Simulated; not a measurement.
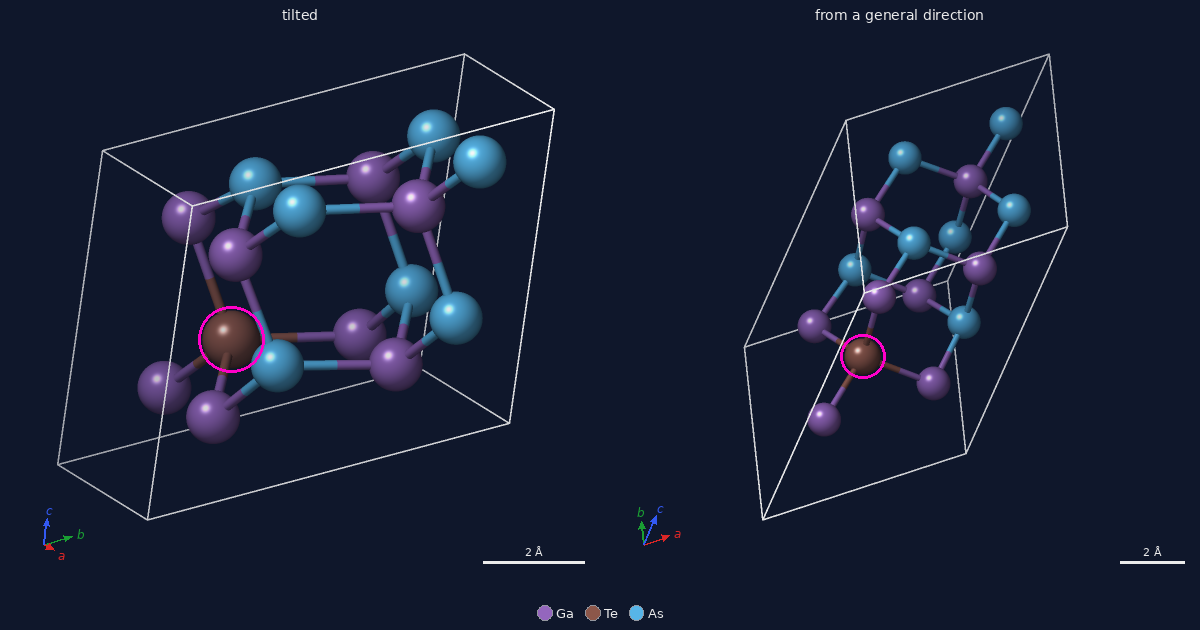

The crystal in a ball-and-stick representation, seen slightly off an axis and from a general direction. The supercell is outlined; an atom on or near a face, edge or corner is repeated at each equivalent position. The host is GaAs, in a cell of 16 sites, and the cell is neutral. A ring marks the defect's site.

What kind of defect was put in?

Tellurium on an arsenic site (a substitutional impurity). It is bonded to four Ga in a tetrahedral arrangement at about 2.6 Å.

The calculation: DFT LDA, scalar-relativistic, plane waves, PAW, with E_cut = 420 eV, 3×3×3 k-mesh, Gaussian smearing of 0.02 eV, collinear spins.

Is there a net moment in the defective cell?

No net moment in this solution.

The atoms were relaxed in the host's cell with DFT LDA, scalar-relativistic, plane waves, PAW.

The LDA relaxation behind this (16 atoms in its input) took 5.6 min on 4 threads of Intel Xeon at 2.1 GHz (Emerald Rapids), with a peak memory of 1.9 GiB. The machine was shared, and the program was a development build.
